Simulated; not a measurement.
**What a change does: single-point calculation on Ti**

System: Ti (2 atoms in the cell).
Method of the first run: DFT PBEsol, scalar-relativistic, plane waves, PAW, no spin polarisation.

The structure derives from an entry of the Crystallography Open Database. Text and figures count atoms from 1; the logs count them from 0 in places.

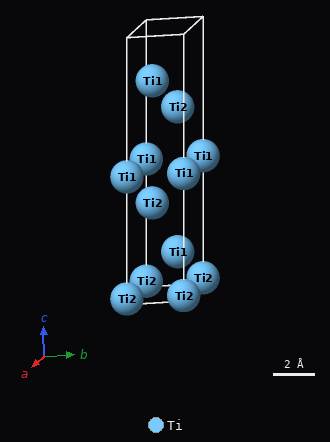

Fig. 1: The structure as given in the input (spheres-only view of the cell 3 times as large as that of the calculation, set on its symmetry axes, seen slightly off an axis; atoms are numbered from 1 in the order of the input). An atom can appear more than once, as a periodic image.

The input, the first run:
```yaml
crystal:
  lattice:
    - [0.0, -2.0279211515, -2.0279211515]
    - [-2.0279211515, 0.0, -2.0279211515]
    - [2.0279211515, 2.0279211515, -4.0558423031]
  atoms:
    - { symbol: Ti, position: [0.4786474587, 0.4786474587, 0.564057624] }
    - { symbol: Ti, position: [0.0213525413, 0.0213525413, -0.064057624] }
basis:
  ecutwfc: 420
kpoints:
  mp_grid: { grid: [24, 24, 24] }
hamiltonian:
  xc: pbesol
scf:
  occupations: { method: gaussian, width: 0.15 }
output:
  forces: true
  stress: true
  eigenvalues: true
```

Command:
```bash
dft run input.yaml --threads 2 --pin off --max-ram 5120MiB --backend cpu --events-out ev --progress --plain --runs-dir out
```

Hardware: 2 threads of AMD EPYC (Zen 5), 32 GiB of memory available, shared host.

Output, shortened to warnings, some set-up lines, iterations and results (the first run):
```
Basis set: ecut = 420 eV, 663 PW (Γ), exchange–correlation on 40×40×72 points (8 copies of the dense FFT grid, shifted against one another)
Symmetry: 12 space group operations
k-points: 1313 of 13824
Initial density: superposition of atomic densities (neutral atoms: chi_scale 0, normalization atom), corrected by the library's trained network
[...]
SCF iter   1: F=—  HF=-4946.590063 eV  |F-HF|=—  |Δ(HF+E_count)|=         —  Δρ=1.07e-2  dr2=3.14e-2  ethr=1.77e-3  ⟨swp⟩=3.5  Hψ=88423  notcnv=0
SCF iter   2: F=—  HF=-4946.582638 eV  |F-HF|=—  |Δ(HF+E_count)|=   7.42e-3  Δρ=5.27e-3  dr2=7.94e-3  ethr=1.31e-4  ⟨swp⟩=1.0  Hψ=31512  notcnv=0
SCF iter   3: F=—  HF=-4946.580532 eV  |F-HF|=—  |Δ(HF+E_count)|=   2.11e-3  Δρ=6.27e-4  dr2=3.61e-4  ethr=3.31e-5  ⟨swp⟩=2.3  Hψ=29648  notcnv=0
SCF iter   4: F=—  HF=-4946.580562 eV  |F-HF|=—  |Δ(HF+E_count)|=   2.91e-5  Δρ=5.16e-4  dr2=3.69e-4  ethr=1.50e-6  ⟨swp⟩=2.0  Hψ=31810  notcnv=0
SCF iter   5: F=—  HF=-4946.580476 eV  |F-HF|=—  |Δ(HF+E_count)|=   8.52e-5  Δρ=4.64e-5  dr2=5.08e-7  ethr=1.50e-6  ⟨swp⟩=2.0  Hψ=26527  notcnv=0
SCF iter   6: F=—  HF=-4946.580478 eV  |F-HF|=—  |Δ(HF+E_count)|=   1.67e-6  Δρ=1.15e-5  dr2=2.29e-8  ethr=4.17e-10  ⟨swp⟩=5.3  Hψ=92644  notcnv=0
SCF iter   7: F=-4946.580478 eV  HF=-4946.580478 eV  |F-HF|=1.76e-10  |Δ(HF+E_count)|=   1.76e-9  Δρ=9.95e-7  dr2=2.26e-10  ethr=9.54e-11  ⟨swp⟩=2.0  Hψ=64034  notcnv=0
SCF 1 converged in 7 iterations: F = -4946.580478 eV  dr2 = 2.26e-10
SCF converged after 7 iterations
Free energy (F): -4946.580478 eV
Harris-Foulkes:  -4946.580478 eV  (|F-HF|=1.76e-10)
Internal energy: -4946.541225 eV  (E = F + TS)
E sigma→0 (E₀):  -4946.560851 eV
Entropy (-TS):   -0.039253 eV (-19.627 meV/atom)
Fermi energy:    13.704861 eV
--- Per-component energies (eV) ---
  E_band       = -298.313210
  E_kinetic    = 554.023174
  E_local      = -1838.535389  (includes V_loc(G=0)·N_el)
  E_nonlocal   = 21.526934
  E_hartree    = 777.742366
  E_xc         = -195.392036
  E_vxc        = -245.682474  (∫ρ·V_xc dr)
  E_paw        = -2047.523807  (= ΣΔE_a)
  E_vpaw       = -345.130943  (= ΣTr[D̂ρ^β])
  E_aug_tail   = 0.000221  (compensation charges beyond the density's cutoff)
  E_ewald      = -2218.661455
  E_core_change = 0.278769  (= ΣΔE_core)
  E_smearing   = -0.039253  (= −TS)
  E_closure    = 0.000000  (closes the sum)
  Σ components = -4946.580478   (vs F -4946.580478, Δ=0.00e0)
--- Forces (eV/Å), atoms counted from 1 ---
  atom   1  Ti    -2.73769738    -2.73769738     2.73769738
  atom   2  Ti     2.73769738     2.73769738    -2.73769738
  max |Σ_I F_I| component: 4.44e-16 eV/Å
--- Stress (GPa, compression-positive) ---
       16.602633       4.135048      -4.135048
        4.135048      16.602633      -4.135048
       -4.135048      -4.135048      16.602633
  P = ⅓ Tr σ = 16.6026 GPa (166.026 kbar)
```

The input of the second run differs as follows (lines with − go, lines with + come):
```diff
-    - { symbol: Ti, position: [0.4786474587, 0.4786474587, 0.564057624] }
-    - { symbol: Ti, position: [0.0213525413, 0.0213525413, -0.064057624] }
+    - { symbol: Ti, position: [0.508007203, 0.508007203, 0.475978391] }
+    - { symbol: Ti, position: [-0.008007203, -0.008007203, 0.024021609] }
```

How does the second run compare with the first run?

With the same functional and potentials, the second run lies 509.6 meV per atom lower. The pressure goes from 16.60 to 2.50 GPa. The largest force goes from 4.742 to 1.038 eV/Å. The number of SCF iterations is the same.

Output, shortened to warnings, some set-up lines, iterations and results (the second run):
```
Basis set: ecut = 420 eV, 663 PW (Γ), exchange–correlation on 40×40×72 points (8 copies of the dense FFT grid, shifted against one another)
Symmetry: 12 space group operations
k-points: 1313 of 13824
Initial density: superposition of atomic densities (neutral atoms: chi_scale 0, normalization atom), corrected by the library's trained network
[...]
SCF iter   1: F=—  HF=-4947.605090 eV  |F-HF|=—  |Δ(HF+E_count)|=         —  Δρ=8.04e-3  dr2=1.86e-2  ethr=1.77e-3  ⟨swp⟩=3.4  Hψ=84516  notcnv=0
SCF iter   2: F=—  HF=-4947.600728 eV  |F-HF|=—  |Δ(HF+E_count)|=   4.36e-3  Δρ=3.93e-3  dr2=4.74e-3  ethr=7.75e-5  ⟨swp⟩=1.0  Hψ=31521  notcnv=0
SCF iter   3: F=—  HF=-4947.599713 eV  |F-HF|=—  |Δ(HF+E_count)|=   1.02e-3  Δρ=6.28e-4  dr2=4.24e-4  ethr=1.97e-5  ⟨swp⟩=2.2  Hψ=28543  notcnv=0
SCF iter   4: F=—  HF=-4947.599652 eV  |F-HF|=—  |Δ(HF+E_count)|=   6.08e-5  Δρ=3.57e-4  dr2=1.39e-4  ethr=1.76e-6  ⟨swp⟩=2.0  Hψ=30945  notcnv=0
SCF iter   5: F=—  HF=-4947.599628 eV  |F-HF|=—  |Δ(HF+E_count)|=   2.41e-5  Δρ=1.54e-4  dr2=2.49e-5  ethr=5.81e-7  ⟨swp⟩=1.7  Hψ=23480  notcnv=0
SCF iter   6: F=—  HF=-4947.599623 eV  |F-HF|=—  |Δ(HF+E_count)|=   5.05e-6  Δρ=3.57e-5  dr2=1.26e-6  ethr=1.04e-7  ⟨swp⟩=2.0  Hψ=26264  notcnv=0
SCF iter   7: F=-4947.599623 eV  HF=-4947.599623 eV  |F-HF|=1.21e-8  |Δ(HF+E_count)|=   2.60e-7  Δρ=4.26e-6  dr2=1.52e-8  ethr=4.17e-10  ⟨swp⟩=3.0  Hψ=72224  notcnv=0
SCF 1 converged in 7 iterations: F = -4947.599623 eV  dr2 = 1.52e-8
SCF converged after 7 iterations
Free energy (F): -4947.599623 eV
Harris-Foulkes:  -4947.599623 eV  (|F-HF|=1.21e-8)
Internal energy: -4947.562335 eV  (E = F + TS)
E sigma→0 (E₀):  -4947.580979 eV
Entropy (-TS):   -0.037288 eV (-18.644 meV/atom)
Fermi energy:    13.813291 eV
--- Per-component energies (eV) ---
  E_band       = -298.608655
  E_kinetic    = 547.491238
  E_local      = -1618.212179  (includes V_loc(G=0)·N_el)
  E_nonlocal   = 19.226900
  E_hartree    = 669.360167
  E_xc         = -194.109982
  E_vxc        = -243.959051  (∫ρ·V_xc dr)
  E_paw        = -2045.508484  (= ΣΔE_a)
  E_vpaw       = -341.877977  (= ΣTr[D̂ρ^β])
  E_aug_tail   = 0.000231  (compensation charges beyond the density's cutoff)
  E_ewald      = -2326.088993
  E_core_change = 0.278769  (= ΣΔE_core)
  E_smearing   = -0.037288  (= −TS)
  E_closure    = 0.000000  (closes the sum)
  Σ components = -4947.599623   (vs F -4947.599623, Δ=0.00e0)
--- Forces (eV/Å), atoms counted from 1 ---
  atom   1  Ti     0.59903880     0.59903880    -0.59903880
  atom   2  Ti    -0.59903880    -0.59903880     0.59903880
  max |Σ_I F_I| component: 1.11e-16 eV/Å
--- Stress (GPa, compression-positive) ---
        2.501842       0.557702      -0.557702
        0.557702       2.501842      -0.557702
       -0.557702      -0.557702       2.501842
  P = ⅓ Tr σ = 2.5018 GPa (25.018 kbar)
```

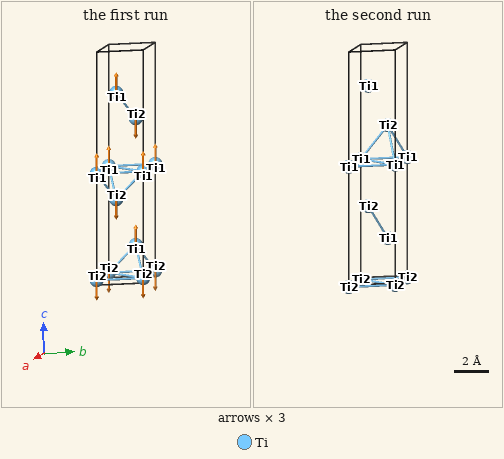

Fig. 2: The two input geometries at one scale (ball-and-stick view of the cell 3 times as large as that of the calculation, set on its symmetry axes, seen slightly off an axis). The orange arrows on the first give the shifts of the atoms relative to the cell, with their mean removed, magnified 3 times. The largest moves, 0.41 Å, are those of Ti1 and Ti2. (The mean shift of all atoms is removed.) The cell stays as it was. Among the contacts that change: Ti1–Ti2 3.376 → 2.687 Å.

The two runs side by side:

```csv
quantity,the first run,the second run
outcome,converged,converged
free energy per atom (eV),−2473.2902,−2473.7998
"energy per atom, smearing taken to zero (eV)",−2473.2804,−2473.7905
gap on the mesh (eV),0.00,0.00
pressure (GPa),16.60,2.50
largest force (eV/Å),4.742,1.038
SCF iterations,7,7
irreducible k-points,1313,1313
plane waves at Γ,663,663
wall time (shared host),6.7 s,6.1 s
```

For the first run: The cell is under a pressure of 16.6 GPa at this level, so it is not at its volume of zero pressure.
